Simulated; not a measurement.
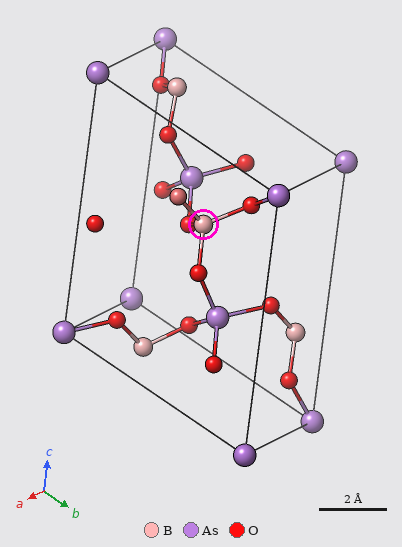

View slightly off an axis, drawn as a ball-and-stick model. One unit cell is framed, with atoms on its boundary repeated. The neighbours of the ringed atom that lie outside the box are added in fainter colours.

The composition is BAsO₄.

Question: What is O bonded to?

Answer: Each O has one B and one As in a bent arrangement (about 1.5 Å to B, 1.7 Å to As).

Question: Identify the circled atom and its coordination.

Answer: It is a boron atom, bonded to four O in a distorted tetrahedral arrangement at about 1.5 Å.

Question: Describe the connectivity.

Answer: The bonds build a three-dimensional framework.

Starting structure: a structure as deposited in the Crystallography Open Database. The cell is a frame of a molecular-dynamics run on it. It went into a calculation with the program.

At this level of theory the cell isn't at rest (force components up to 2.2 eV/Å), so its distances can differ from those at equilibrium, the more so the softer the solid.
